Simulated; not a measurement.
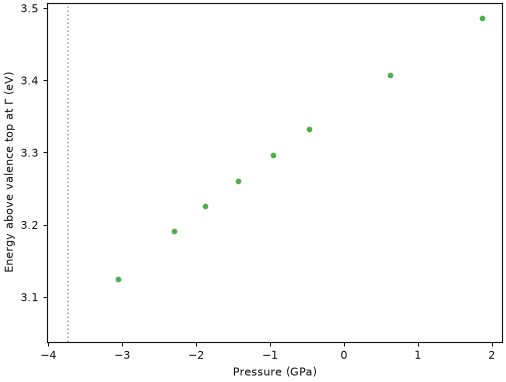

Lowest conduction level at Γ, counted from the valence-band top at F. In reduced coordinates of the cell that was run, F is (0.5, 0.5, 0). One run is left out (dotted line).

System: CdCl2, space group R-3m, 3 atoms in the primitive cell. The cell is scaled at fixed shape and fractional positions. At 24.94 Å³/atom, a = 3.853 Å, c = 17.458 Å (hexagonal axes). Method: PBEsol, built-in PAW set, no spin polarisation, no spin-orbit coupling, 8×8×8 k mesh, 420 eV cutoff, Fermi-Dirac smearing of 0.02 eV.

| pressure | Γ (eV) | volume (Å³/atom) |
| --- | --- | --- |
| −3.1 GPa | 3.12 | 25.94 |
| −2.3 GPa | 3.19 | 25.44 |
| −1.9 GPa | 3.23 | 25.19 |
| −1.4 GPa | 3.26 | 24.94 |
| −1.0 GPa | 3.30 | 24.70 |
| −0.5 GPa | 3.33 | 24.45 |
| 0.6 GPa | 3.41 | 23.95 |
| 1.9 GPa | 3.49 | 23.45 |

What does the missing run, at −3.7 GPa, give?

Answer. A fit through the other points gives 3.06 eV at Γ (a parabola). The run itself gives 3.06 eV, within 0.01 eV of the estimate.

What is the pressure coefficient?

Answer. A straight line through the points has a slope of +76 at Γ (meV per GPa).

The PAW data sets were made with another functional. LDA, GGA and most meta-GGA functionals understate gaps.

Time and hardware: 9 timed runs behind this (inputs of 3 atoms) took 3.4 to 19 s of wall time each (median 5.4 s), on one thread of Intel Xeon 6975P-C (Granite Rapids) or Intel Xeon Platinum 8488C (Sapphire Rapids). The hosts were shared, so the times are rough. The program was a development build.
